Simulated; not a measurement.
**Single-point calculation of BaTiO$_{3}$ (part 1 of 3)**

- system: BaTiO$_{3}$ (slab, 35 atoms in the cell)
- method: DFT PBEsol, scalar-relativistic, plane waves, PAW, no spin polarisation

The structure derives from an entry of the Crystallography Open Database. It belongs to a series of runs on one base structure; here: (2 1 1) slab cut from the bulk. Figures and captions count atoms from 1; the log counts them from 0 in places.

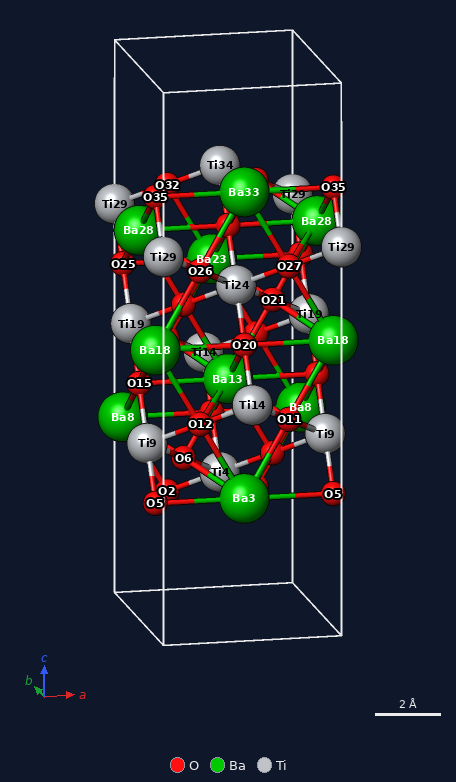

**Figure 1.** The input geometry (ball-and-stick view of the cell of the calculation, with the vacuum cut short, seen slightly off an axis; atoms are numbered from 1 in the order of the input). An atom can appear more than once, as a periodic image.

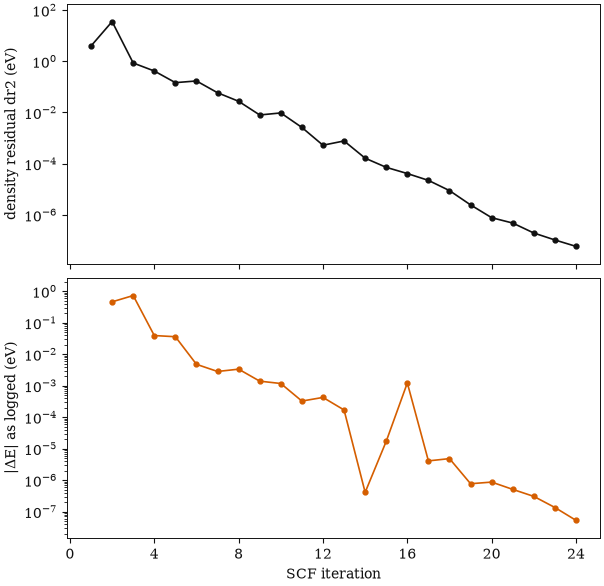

**Figure 2.** Convergence of the self-consistent field: density residual dr2 and size of the energy change against the SCF iteration. The residual comes down, with one marked jump up, by a factor of about 9, at step 2.

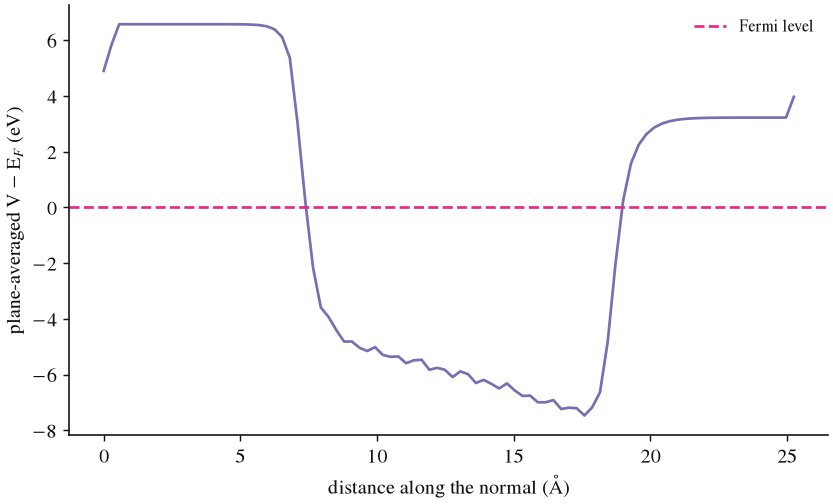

**Figure 3.** Plane average of the electrostatic potential energy of an electron across the cell, from the Fermi level. The vacuum level lies 3.22 eV above the Fermi level on the upper side and 6.57 eV on the lower.

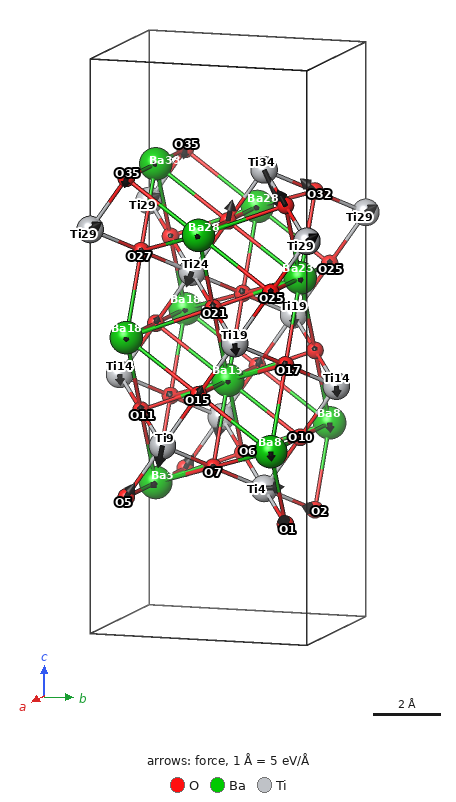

**Figure 4.** Forces on the atoms as black arrows (ball-and-stick view of the cell of the calculation, with the vacuum cut short, seen slightly off an axis; atoms are numbered from 1 in the order of the input); the smallest are left out. The largest act on Ti34 (6.70 eV/Å); Ti9 (3.57 eV/Å); O30 (3.42 eV/Å); Ti4 (3.32 eV/Å), among others. The geometry is not a stationary point of this energy.

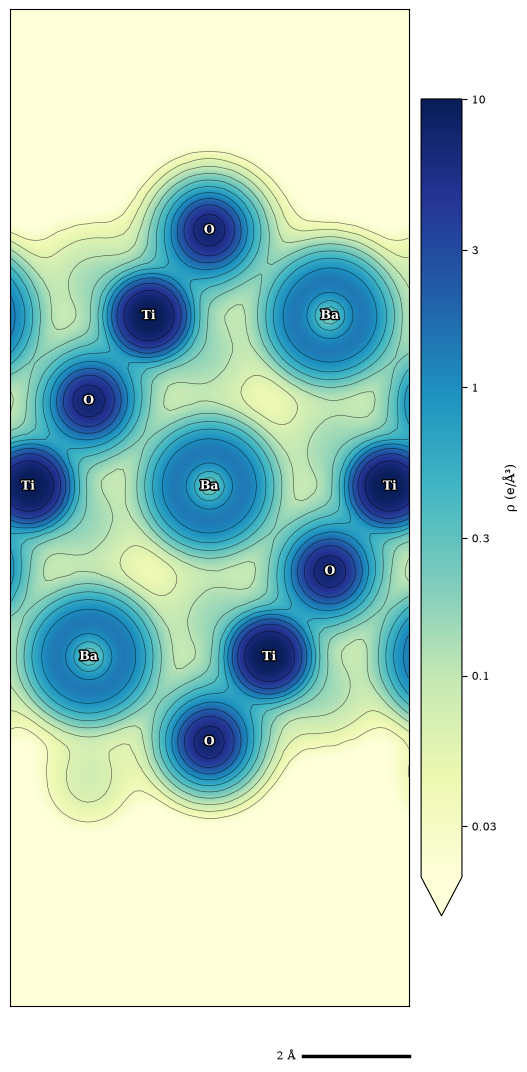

**Figure 5.** Valence pseudo-density on the (100) plane of the calculation cell, a cut from vacuum to vacuum. Ti–O (1.98 Å): ρ at the midpoint is about 0.71 e/Å³. Ba–O (2.81 Å): the density is about 0.2 e/Å³ at the midpoint. The density dies away to nearly zero in the vacuum. The fields are those of the smooth PAW valence density.

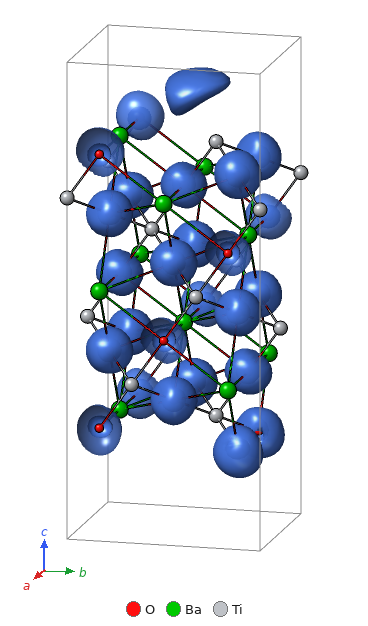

**Figure 6.** Isosurface of the electron localisation function at 0.75 (blue), seen slightly off an axis. Only the valence region is drawn (cores and ρ < 0.01 e/Å³ removed). Sticks mark near contacts. Profiles from the grid: Ti–O (1.98 Å): the ELF is about 0.20 at the midpoint (no shared pair; the contact is polar). Ba–O (2.81 Å): the ELF is about 0.10 at the midpoint; no shared pair; the contact is polar.

These pictures come from the run below.

**Input**
```yaml
crystal:
  lattice:
    - [5.6142431353, 0.0, 0.0]
    - [0.0, 6.8760154867, 0.0]
    - [0.0, 0.0, 25.5345005527]
  atoms:
    - { symbol: O, position: [0.75, 0.8333333333, 0.2937202545] }
    - { symbol: O, position: [0.25, 0.8333333333, 0.2937202545] }
    - { symbol: Ba, position: [0.5, 0.1666666667, 0.3254555999] }
    - { symbol: Ti, position: [0.5, 0.6666666667, 0.3254555999] }
    - { symbol: O, position: [0.0, 0.1666666667, 0.3254555999] }
    - { symbol: O, position: [0.25, 0.5, 0.3571909454] }
    - { symbol: O, position: [0.75, 0.5, 0.3571909454] }
    - { symbol: Ba, position: [0.0, 0.8333333333, 0.3889262909] }
    - { symbol: Ti, position: [0.0, 0.3333333333, 0.3889262909] }
    - { symbol: O, position: [0.5, 0.8333333333, 0.3889262909] }
    - { symbol: O, position: [0.75, 0.1666666667, 0.4206616363] }
    - { symbol: O, position: [0.25, 0.1666666667, 0.4206616363] }
    - { symbol: Ba, position: [0.5, 0.5, 0.4523969818] }
    - { symbol: Ti, position: [0.5, 0.0, 0.4523969818] }
    - { symbol: O, position: [0.0, 0.5, 0.4523969818] }
    - { symbol: O, position: [0.25, 0.8333333333, 0.4841323273] }
    - { symbol: O, position: [0.75, 0.8333333333, 0.4841323273] }
    - { symbol: Ba, position: [0.0, 0.1666666667, 0.5158676727] }
    - { symbol: Ti, position: [0.0, 0.6666666667, 0.5158676727] }
    - { symbol: O, position: [0.5, 0.1666666667, 0.5158676727] }
    - { symbol: O, position: [0.75, 0.5, 0.5476030182] }
    - { symbol: O, position: [0.25, 0.5, 0.5476030182] }
    - { symbol: Ba, position: [0.5, 0.8333333333, 0.5793383637] }
    - { symbol: Ti, position: [0.5, 0.3333333333, 0.5793383637] }
    - { symbol: O, position: [0.0, 0.8333333333, 0.5793383637] }
    - { symbol: O, position: [0.25, 0.1666666667, 0.6110737091] }
    - { symbol: O, position: [0.75, 0.1666666667, 0.6110737091] }
    - { symbol: Ba, position: [0.0, 0.5, 0.6428090546] }
    - { symbol: Ti, position: [0.0, 0.0, 0.6428090546] }
    - { symbol: O, position: [0.5, 0.5, 0.6428090546] }
    - { symbol: O, position: [0.75, 0.8333333333, 0.6745444001] }
    - { symbol: O, position: [0.25, 0.8333333333, 0.6745444001] }
    - { symbol: Ba, position: [0.5, 0.1666666667, 0.7062797455] }
    - { symbol: Ti, position: [0.5, 0.6666666667, 0.7062797455] }
    - { symbol: O, position: [0.0, 0.1666666667, 0.7062797455] }
basis:
  ecutwfc: 420
kpoints:
  mp_grid: { grid: [5, 4, 1] }
hamiltonian:
  xc: pbesol
scf:
  occupations: { method: gaussian, width: 0.05 }
output:
  forces: true
  stress: true
  eigenvalues: true
  write_density: true
  write_potential: true
  elf: true
  volumetric_format: npy
efield:
  axis: 3
  dipole_correction: true
  ramp_width: 0.04
```

Run as:
```bash
dft run input.yaml --threads 4 --pin off --max-ram 10240MiB --backend cpu --events-out ev --progress --plain --runs-dir out
```

**Log**
```
Engine: dft, x86_64-unknown-linux-gnu
Pseudopotentials: kind: paw
Pseudopotential: O, paw, valence charge 6, recommended cutoff 420 eV (normal), O.paw
Pseudopotential: Ba, paw, valence charge 10, recommended cutoff 420 eV (normal), Ba.paw
Pseudopotential: Ti, paw, valence charge 12, recommended cutoff 420 eV (normal), Ti.paw
Functional definition: PBEsol
  exchange = pbesol_x
  correlation = pbesol_c
Crystal: 35 atoms, lattice volume = 985.724 Å³
Basis set: ecut = 420 eV, 19277 PW (Γ), exchange–correlation on 80×96×360 points (8 copies of the dense FFT grid, shifted against one another)
Bands: 175, of which v1, the nominal top of the filled ones, is band 140 counted from 1 (139 counted from 0)
Symmetry: 2 space group operations
Space group: Pm (ITA 6), of the structure as read, at distance tolerance 1.0e-4 Å
k-points: 9 of 20 (time reversal used)
Non-local potential: O, projectors of the file, l = 0: 2, l = 1: 2, l = 2: 1
Non-local potential: Ba, projectors of the file, l = 0: 3, l = 1: 2, l = 2: 2, l = 3: 2
Non-local potential: Ti, projectors of the file, l = 0: 3, l = 1: 2, l = 2: 3, l = 3: 1
PAW form: soft (Blöchl's): semilocal exchange-correlation on the pseudo side does not see the compensation charge
PAW frozen core: O, regenerated for the run's functional, and the local potential with it (the file was generated under x = pbe(κ = 0.804, μ = 0.2195149727645171), c = pbe(β = 0.06672455060314922))
PAW frozen core: Ba, regenerated for the run's functional, and the local potential with it (the file was generated under x = pbe(κ = 0.804, μ = 0.2195149727645171), c = pbe(β = 0.06672455060314922))
PAW frozen core: Ti, regenerated for the run's functional, and the local potential with it (the file was generated under x = pbe(κ = 0.804, μ = 0.2195149727645171), c = pbe(β = 0.06672455060314922))
PAW one-centre angular grid: O, 110 points (default); XC on 64 Gauss nodes
PAW one-centre angular grid: Ba, 194 points (default); XC on 64 Gauss nodes
PAW one-centre angular grid: Ti, 590 points (default); XC on 64 Gauss nodes
Initial density: superposition of atomic densities (neutral atoms: chi_scale 0, normalization atom), corrected by the library's trained network
Initial wavefunctions: pseudopotential atomic-orbital guess
Functional: x = pbesol(κ = 0.804, μ = 0.12345679012345678), c = pbesol(β = 0.046)
```

Time and hardware: the PBEsol single point behind this (35 atoms in its input) needed 62 s of wall time on 4 threads of Intel Xeon 6975P-C (Granite Rapids), with a peak memory of 3.8 GiB. The host was shared, and the program was a development build.
